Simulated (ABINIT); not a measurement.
## Run report: In, geometry relaxation (part 2 of 2)

Continued. System: In (1 atom in the cell). Method: Kohn-Sham DFT of a periodic cell, LDA, JTH PAW LDA v2.0 sp, no spin polarisation (ABINIT 10.8.3); cutoff 408.17 eV, 8×8×8 k-mesh, fermi-dirac of 0.05 eV. The structure derives from a Materials Project entry.

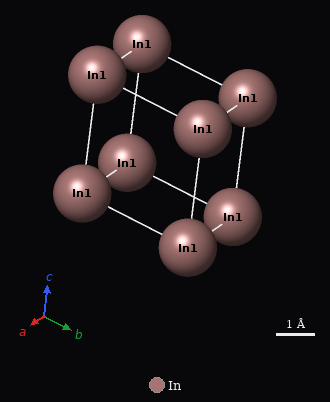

Figure 1. The geometry at step 2 of the log (spheres-only view of the cell of the calculation, seen slightly off an axis; atoms are numbered from 1 in the order of the input).

### Output, continued
```
--- !ResultsGS
iteration_state: {dtset: 1, itime: 3, icycle: 1, }
comment   : Summary of ground state results
lattice_vectors:
- [ -3.4748423,   3.4748423,   3.4748423, ]
- [  3.4748423,  -3.4748423,   3.4748423, ]
- [  3.4748423,   3.4748423,  -3.4748423, ]
lattice_lengths: [   6.01860,    6.01860,    6.01860, ]
lattice_angles: [109.471, 109.471, 109.471, ] # degrees, (23, 13, 12)
lattice_volume:   1.6782834E+02
convergence: {deltae:  9.045E-12, res2:  5.687E-11, residm:  3.709E-13, diffor: null, }
etotal    :  -2.13446407E+00
entropy   :   0.00000000E+00
fermie    :   2.89692579E-02
cartesian_stress_tensor: # hartree/bohr^3
- [ -1.35506836E-05,   0.00000000E+00,   0.00000000E+00, ]
- [  0.00000000E+00,  -1.35506836E-05,   0.00000000E+00, ]
- [  0.00000000E+00,   0.00000000E+00,  -1.35506836E-05, ]
pressure_GPa:   3.9867E-01
xred      :
- [  0.0000E+00,   0.0000E+00,   0.0000E+00, In]
cartesian_forces: # hartree/bohr
- [ -0.00000000E+00,  -0.00000000E+00,  -0.00000000E+00, ]
force_length_stats: {min:   0.00000000E+00, max:   0.00000000E+00, mean:   0.00000000E+00, }
...

 Integrated electronic density in atomic spheres:
 ------------------------------------------------
 Atom  Sphere_radius  Integrated_density
    1        2.90115          2.06716566

---OUTPUT-----------------------------------------------------------------------

 Cartesian coordinates (xcart) [bohr]
  0.00000000000000E+00  0.00000000000000E+00  0.00000000000000E+00
 Reduced coordinates (xred)
  0.00000000000000E+00  0.00000000000000E+00  0.00000000000000E+00
 Cartesian forces (fcart) [Ha/bohr]; max,rms= 0.00000E+00 0.00000E+00 (free atoms)
 -0.00000000000000E+00 -0.00000000000000E+00 -0.00000000000000E+00
 Gradient of E wrt nuclear positions in reduced coordinates (gred)
  0.00000000000000E+00  0.00000000000000E+00 -0.00000000000000E+00
 Scale of Primitive Cell (acell) [bohr]
  6.01860341348898E+00  6.01860341348898E+00  6.01860341348898E+00
 Real space primitive translations (rprimd) [bohr]
 -3.47484230092347E+00  3.47484230092347E+00  3.47484230092347E+00
  3.47484230092347E+00 -3.47484230092347E+00  3.47484230092347E+00
  3.47484230092347E+00  3.47484230092347E+00 -3.47484230092347E+00
 Unitary Cell Volume (ucvol) [Bohr^3]=  1.67828336758089E+02
 Angles (23,13,12)= [degrees]
  1.09471220634491E+02  1.09471220634491E+02  1.09471220634491E+02
 Lengths [Bohr]
  6.01860341348898E+00  6.01860341348898E+00  6.01860341348898E+00
 Stress tensor in cartesian coordinates (strten) [Ha/bohr^3]
 -1.35506836185699E-05  0.00000000000000E+00  0.00000000000000E+00
  0.00000000000000E+00 -1.35506836185708E-05  0.00000000000000E+00
  0.00000000000000E+00  0.00000000000000E+00 -1.35506836185708E-05
 Total energy (etotal) [Ha]= -2.13446407378996E+00

 Difference of energy with previous step (new-old):
           Absolute (Ha)=-3.81228E-04
           Relative     =-1.78622E-04

--- Iteration: ( 4/50) Internal Cycle: (1/1)
--------------------------------------------------------------------------------

---SELF-CONSISTENT-FIELD CONVERGENCE--------------------------------------------

--- !BeginCycle
iteration_state: {dtset: 1, itime: 4, icycle: 1, }
solver: {iscf: 17, nstep: 80, nline: 4, wfoptalg: 10, }
tolerances: {tolvrs: 1.00E-10, }
...

     iter   Etot(hartree)      deltaE(h)  residm     nres2
 ETOT  1  -2.1344639281450    -2.134E+00 7.067E-07 1.549E-03
 ETOT  2  -2.1344738756048    -9.947E-06 2.146E-10 1.050E-04
 ETOT  3  -2.1344731955492     6.801E-07 1.284E-09 2.423E-05
 ETOT  4  -2.1344729729577     2.226E-07 1.168E-09 1.278E-07
 ETOT  5  -2.1344729726660     2.917E-10 1.671E-11 2.242E-09
 ETOT  6  -2.1344729726515     1.444E-11 2.058E-13 1.203E-10
 ETOT  7  -2.1344729726514     1.008E-13 6.756E-15 1.358E-12

 At SCF step    7       nres2   =  1.36E-12 < tolvrs=  1.00E-10 =>converged.

 Cartesian components of stress tensor (hartree/bohr^3)
  sigma(1 1)=  1.63884508E-06  sigma(3 2)=  0.00000000E+00
  sigma(2 2)=  1.63884508E-06  sigma(3 1)=  0.00000000E+00
  sigma(3 3)=  1.63884508E-06  sigma(2 1)=  0.00000000E+00

--- !ResultsGS
iteration_state: {dtset: 1, itime: 4, icycle: 1, }
comment   : Summary of ground state results
lattice_vectors:
- [ -3.4852650,   3.4852650,   3.4852650, ]
- [  3.4852650,  -3.4852650,   3.4852650, ]
- [  3.4852650,   3.4852650,  -3.4852650, ]
lattice_lengths: [   6.03666,    6.03666,    6.03666, ]
lattice_angles: [109.471, 109.471, 109.471, ] # degrees, (23, 13, 12)
lattice_volume:   1.6934307E+02
convergence: {deltae:  1.008E-13, res2:  1.358E-12, residm:  6.756E-15, diffor: null, }
etotal    :  -2.13447297E+00
entropy   :   0.00000000E+00
fermie    :   2.72405896E-02
cartesian_stress_tensor: # hartree/bohr^3
- [  1.63884508E-06,   0.00000000E+00,   0.00000000E+00, ]
- [  0.00000000E+00,   1.63884508E-06,   0.00000000E+00, ]
- [  0.00000000E+00,   0.00000000E+00,   1.63884508E-06, ]
pressure_GPa:  -4.8216E-02
xred      :
- [  0.0000E+00,   0.0000E+00,   0.0000E+00, In]
cartesian_forces: # hartree/bohr
- [ -0.00000000E+00,  -0.00000000E+00,  -0.00000000E+00, ]
force_length_stats: {min:   0.00000000E+00, max:   0.00000000E+00, mean:   0.00000000E+00, }
...

 Integrated electronic density in atomic spheres:
 ------------------------------------------------
 Atom  Sphere_radius  Integrated_density
    1        2.90115          2.04330190

---OUTPUT-----------------------------------------------------------------------

 Cartesian coordinates (xcart) [bohr]
  0.00000000000000E+00  0.00000000000000E+00  0.00000000000000E+00
 Reduced coordinates (xred)
  0.00000000000000E+00  0.00000000000000E+00  0.00000000000000E+00
 Cartesian forces (fcart) [Ha/bohr]; max,rms= 0.00000E+00 0.00000E+00 (free atoms)
 -0.00000000000000E+00 -0.00000000000000E+00 -0.00000000000000E+00
 Gradient of E wrt nuclear positions in reduced coordinates (gred)
  0.00000000000000E+00  0.00000000000000E+00 -0.00000000000000E+00
 Scale of Primitive Cell (acell) [bohr]
  6.03665614114037E+00  6.03665614114037E+00  6.03665614114037E+00
 Real space primitive translations (rprimd) [bohr]
 -3.48526504809260E+00  3.48526504809260E+00  3.48526504809260E+00
  3.48526504809260E+00 -3.48526504809260E+00  3.48526504809260E+00
  3.48526504809260E+00  3.48526504809260E+00 -3.48526504809260E+00
 Unitary Cell Volume (ucvol) [Bohr^3]=  1.69343068262595E+02
 Angles (23,13,12)= [degrees]
  1.09471220634491E+02  1.09471220634491E+02  1.09471220634491E+02
 Lengths [Bohr]
  6.03665614114037E+00  6.03665614114037E+00  6.03665614114037E+00
 Stress tensor in cartesian coordinates (strten) [Ha/bohr^3]
  1.63884508134603E-06  0.00000000000000E+00  0.00000000000000E+00
  0.00000000000000E+00  1.63884508134560E-06  0.00000000000000E+00
  0.00000000000000E+00  0.00000000000000E+00  1.63884508134690E-06
 Total energy (etotal) [Ha]= -2.13447297265144E+00

 Difference of energy with previous step (new-old):
           Absolute (Ha)=-8.89886E-06
           Relative     =-4.16912E-06

--- Iteration: ( 5/50) Internal Cycle: (1/1)
--------------------------------------------------------------------------------

---SELF-CONSISTENT-FIELD CONVERGENCE--------------------------------------------

--- !BeginCycle
iteration_state: {dtset: 1, itime: 5, icycle: 1, }
solver: {iscf: 17, nstep: 80, nline: 4, wfoptalg: 10, }
tolerances: {tolvrs: 1.00E-10, }
...

     iter   Etot(hartree)      deltaE(h)  residm     nres2
 ETOT  1  -2.1344730040921    -2.134E+00 1.119E-08 1.815E-05
 ETOT  2  -2.1344731210832    -1.170E-07 2.549E-12 1.233E-06
 ETOT  3  -2.1344731131178     7.965E-09 1.517E-11 2.843E-07
 ETOT  4  -2.1344731105113     2.606E-09 1.377E-11 1.497E-09
 ETOT  5  -2.1344731105077     3.642E-12 1.943E-13 2.629E-11

 At SCF step    5       nres2   =  2.63E-11 < tolvrs=  1.00E-10 =>converged.

 Cartesian components of stress tensor (hartree/bohr^3)
  sigma(1 1)=  2.97935956E-08  sigma(3 2)=  0.00000000E+00
  sigma(2 2)=  2.97935956E-08  sigma(3 1)=  0.00000000E+00
  sigma(3 3)=  2.97935956E-08  sigma(2 1)=  0.00000000E+00

--- !ResultsGS
iteration_state: {dtset: 1, itime: 5, icycle: 1, }
comment   : Summary of ground state results
lattice_vectors:
- [ -3.4841315,   3.4841315,   3.4841315, ]
- [  3.4841315,  -3.4841315,   3.4841315, ]
- [  3.4841315,   3.4841315,  -3.4841315, ]
lattice_lengths: [   6.03469,    6.03469,    6.03469, ]
lattice_angles: [109.471, 109.471, 109.471, ] # degrees, (23, 13, 12)
lattice_volume:   1.6917788E+02
convergence: {deltae:  3.642E-12, res2:  2.629E-11, residm:  1.943E-13, diffor: null, }
etotal    :  -2.13447311E+00
entropy   :   0.00000000E+00
fermie    :   2.74267445E-02
cartesian_stress_tensor: # hartree/bohr^3
- [  2.97935956E-08,   0.00000000E+00,   0.00000000E+00, ]
- [  0.00000000E+00,   2.97935956E-08,   0.00000000E+00, ]
- [  0.00000000E+00,   0.00000000E+00,   2.97935956E-08, ]
pressure_GPa:  -8.7656E-04
xred      :
- [  0.0000E+00,   0.0000E+00,   0.0000E+00, In]
cartesian_forces: # hartree/bohr
- [ -0.00000000E+00,  -0.00000000E+00,  -0.00000000E+00, ]
force_length_stats: {min:   0.00000000E+00, max:   0.00000000E+00, mean:   0.00000000E+00, }
...

 Integrated electronic density in atomic spheres:
 ------------------------------------------------
 Atom  Sphere_radius  Integrated_density
    1        2.90115          2.04276554

---OUTPUT-----------------------------------------------------------------------

 Cartesian coordinates (xcart) [bohr]
  0.00000000000000E+00  0.00000000000000E+00  0.00000000000000E+00
 Reduced coordinates (xred)
  0.00000000000000E+00  0.00000000000000E+00  0.00000000000000E+00
 Cartesian forces (fcart) [Ha/bohr]; max,rms= 0.00000E+00 0.00000E+00 (free atoms)
 -0.00000000000000E+00 -0.00000000000000E+00 -0.00000000000000E+00
 Gradient of E wrt nuclear positions in reduced coordinates (gred)
  0.00000000000000E+00  0.00000000000000E+00 -0.00000000000000E+00
 Scale of Primitive Cell (acell) [bohr]
  6.03469270914988E+00  6.03469270914988E+00  6.03469270914988E+00
 Real space primitive translations (rprimd) [bohr]
 -3.48413146010436E+00  3.48413146010436E+00  3.48413146010436E+00
  3.48413146010436E+00 -3.48413146010436E+00  3.48413146010436E+00
  3.48413146010436E+00  3.48413146010436E+00 -3.48413146010436E+00
 Unitary Cell Volume (ucvol) [Bohr^3]=  1.69177884695330E+02
 Angles (23,13,12)= [degrees]
  1.09471220634491E+02  1.09471220634491E+02  1.09471220634491E+02
 Lengths [Bohr]
  6.03469270914988E+00  6.03469270914988E+00  6.03469270914988E+00
 Stress tensor in cartesian coordinates (strten) [Ha/bohr^3]
  2.97935955676475E-08  0.00000000000000E+00  0.00000000000000E+00
  0.00000000000000E+00  2.97935955676475E-08  0.00000000000000E+00
  0.00000000000000E+00  0.00000000000000E+00  2.97935955676475E-08
 Total energy (etotal) [Ha]= -2.13447311050766E+00

 Difference of energy with previous step (new-old):
           Absolute (Ha)=-1.37856E-07
           Relative     =-6.45856E-08

 At Broyd/MD step   5, gradients are converged :
  max grad (force/stress) = 2.9794E-06 < tolmxf= 2.0000E-05 ha/bohr (free atoms)

================================================================================

 ----iterations are completed or convergence reached----

 Mean square residual over all n,k,spin=   12.078E-15; max=  19.432E-14
 reduced coordinates (array xred) for    1 atoms
       0.000000000000      0.000000000000      0.000000000000
 rms dE/dt=  0.0000E+00; max dE/dt=  0.0000E+00; dE/dt below (all hartree)
    1       0.000000000000      0.000000000000      0.000000000000

 cartesian coordinates (angstrom) at end:
    1      0.00000000000000     0.00000000000000     0.00000000000000

 cartesian forces (hartree/bohr) at end:
    1     -0.00000000000000    -0.00000000000000    -0.00000000000000
 frms,max,avg= 0.0000000E+00 0.0000000E+00   0.000E+00  0.000E+00  0.000E+00 h/b

 cartesian forces (eV/Angstrom) at end:
    1     -0.00000000000000    -0.00000000000000    -0.00000000000000
 frms,max,avg= 0.0000000E+00 0.0000000E+00   0.000E+00  0.000E+00  0.000E+00 e/A
 length scales=  6.034692709150  6.034692709150  6.034692709150 bohr
              =  3.193421854318  3.193421854318  3.193421854318 angstroms
 Fermi (or HOMO) energy (hartree) =   0.02743   Average Vxc (hartree)=  -0.37817
 Eigenvalues (hartree) for nkpt=  29  k points:
 kpt#   1, nband=  6, wtk=  0.00195, kpt=  0.0000  0.0000  0.0000 (reduced coord)
  -0.34079    0.44493    0.44493    0.44493    0.50455    0.50455
      occupation numbers for kpt#   1
   2.00000    0.00000    0.00000    0.00000    0.00000    0.00000
 prteigrs : prtvol=0 or 1, do not print more k-points.

--- !EnergyTerms
iteration_state     : {dtset: 1, itime: 5, icycle: 1, }
comment             : Components of total free energy in Hartree
kinetic             :  7.34551947532038E-01
hartree             :  7.71669246073196E-03
xc                  : -3.83031896027598E+00
Ewald energy        : -2.35016254557426E+00
psp_core            :  4.79440959738508E-01
local_psp           : -5.68371923582873E-02
PAW spherical_terms :  2.88144464573145E+00
internal            : -2.13416445274580E+00
'-kT*entropy'       : -3.09508310630131E-04
total_energy        : -2.13447396105643E+00
total_energy_eV     : -5.80819953862957E+01
...

--- !EnergyTermsDC
iteration_state     : {dtset: 1, itime: 5, icycle: 1, }
comment             : '"Double-counting" decomposition of free energy'
band_energy         : -3.73960385192206E-01
Ewald energy        : -2.35016254557426E+00
psp_core            :  4.79440959738508E-01
xc_dc               : -2.39934996159785E+00
PAW spherical_terms :  2.50986833042878E+00
internal            : -2.13416360219703E+00
'-kT*entropy'       : -3.09508310630131E-04
total_energy_dc     : -2.13447311050766E+00
total_energy_dc_eV  : -5.80819722416844E+01
...

--- !EnergyTermsWithPAWCore
iteration_state     : {dtset: 1, itime: 5, icycle: 1, }
comment             : 'Components of total free energy, including PAW core contributions'
Total energy        : -5.87656365045582E+03
Total energy DC     : -5.87656364960527E+03
Total energy (eV)   : -1.59909443291645E+05
Total energy DC (eV): -1.59909443268501E+05
...

 Cartesian components of stress tensor (hartree/bohr^3)
  sigma(1 1)=  2.97935956E-08  sigma(3 2)=  0.00000000E+00
  sigma(2 2)=  2.97935956E-08  sigma(3 1)=  0.00000000E+00
  sigma(3 3)=  2.97935956E-08  sigma(2 1)=  0.00000000E+00

-Cartesian components of stress tensor (GPa)         [Pressure= -8.7656E-04 GPa]
- sigma(1 1)=  8.76557845E-04  sigma(3 2)=  0.00000000E+00
- sigma(2 2)=  8.76557845E-04  sigma(3 1)=  0.00000000E+00
- sigma(3 3)=  8.76557845E-04  sigma(2 1)=  0.00000000E+00

== END DATASET(S) ==============================================================
================================================================================

 -outvars: echo values of variables after computation  --------
            acell      6.0346927091E+00  6.0346927091E+00  6.0346927091E+00 Bohr
           etotal     -2.1344731105E+00
            fcart     -0.0000000000E+00 -0.0000000000E+00 -0.0000000000E+00
            rprim     -5.7735026919E-01  5.7735026919E-01  5.7735026919E-01
                       5.7735026919E-01 -5.7735026919E-01  5.7735026919E-01
                       5.7735026919E-01  5.7735026919E-01 -5.7735026919E-01
           strten      2.9793595568E-08  2.9793595568E-08  2.9793595568E-08
                       0.0000000000E+00  0.0000000000E+00  0.0000000000E+00
 Calculation completed.
```

### Trajectory as extended XYZ (Å, eV, eV/Å), 5 frames, from step=0 to step=4
```
1
Lattice="-1.8825 1.8825 1.8825 1.8825 -1.8825 1.8825 1.8825 1.8825 -1.8825" Properties=species:S:1:pos:R:3:forces:R:3 step=0 energy=-58.06827
In    0.0000    0.0000    0.0000    0.0000   0.0000   0.0000
1
Lattice="-1.8777 1.8777 1.8777 1.8777 -1.8777 1.8777 1.8777 1.8777 -1.8777" Properties=species:S:1:pos:R:3:forces:R:3 step=1 energy=-58.07135
In    0.0000    0.0000    0.0000    0.0000   0.0000   0.0000
1
Lattice="-1.8388 1.8388 1.8388 1.8388 -1.8388 1.8388 1.8388 1.8388 -1.8388" Properties=species:S:1:pos:R:3:forces:R:3 step=2 energy=-58.08173
In    0.0000    0.0000    0.0000    0.0000   0.0000   0.0000
1
Lattice="-1.8443 1.8443 1.8443 1.8443 -1.8443 1.8443 1.8443 1.8443 -1.8443" Properties=species:S:1:pos:R:3:forces:R:3 step=3 energy=-58.08197
In    0.0000    0.0000    0.0000    0.0000   0.0000   0.0000
1
Lattice="-1.8437 1.8437 1.8437 1.8437 -1.8437 1.8437 1.8437 1.8437 -1.8437" Properties=species:S:1:pos:R:3:forces:R:3 step=4 energy=-58.08197
In    0.0000    0.0000    0.0000    0.0000   0.0000   0.0000
```

This output came from the following input.

### Input
```
# Pseudopotentials
pp_dirpath "./"
pseudos "In.LDA_PW-JTH_sp.xml"

# Structure
acell 6.1616964885 6.1616964885 6.1616964885
rprim
    -0.5773502692     0.5773502692     0.5773502692
     0.5773502692    -0.5773502692     0.5773502692
     0.5773502692     0.5773502692    -0.5773502692
ntypat 1
znucl 49
natom 1
typat 1
chkprim 0
chksymtnons 0
tolsym 1.0e-6
xred
            0.0            0.0            0.0

# Plane-wave basis
ecut 15.0
pawecutdg 30.0
pawovlp -1
ecutsm 0.5

# k points
kptopt 1
ngkpt 8 8 8
nshiftk 1
shiftk 0.0 0.0 0.0

# Exchange and correlation
ixc 7

# Bands and occupations
nband 6
occopt 3
tsmear 0.05 eV

# SCF cycle
nstep 80
tolvrs 1.0e-10

# Output
iomode 3
prteig 0
prtebands 0
prtwf 0
prtden 0

# Relaxation
ionmov 2
optcell 2
ntime 50
tolmxf 2.0e-5
dilatmx 1.08
```

Launch command:
```bash
mpirun --bind-to none -np 4 abinit run.abi > log 2>&1
```

### Key numbers

| quantity | value |
| --- | --- |
| outcome | converged |
| space group (tolerance 0.01 Å) | Im-3m (229) |
| electrons treated | 3 |
| free energy | −58.0820 eV |
| Fermi energy | 0.746 eV |
| gap on the k-point mesh | none (metallic) |
| pressure | 0.00 GPa |
| final volume | 25.07 Å³ |
| largest force (length of the vector) at the end | under 0.001 eV/Å |
| final cell | a = 3.193 Å, b = 3.193 Å, c = 3.193 Å, α = 109.47°, β = 109.47°, γ = 109.47° |
| hardware | 4 threads of Intel Xeon (Granite Rapids), 16 GiB of memory available, shared host |
| wall time | 3.1 s (CPU time 12 s) |
| peak memory | 0.32 GiB |
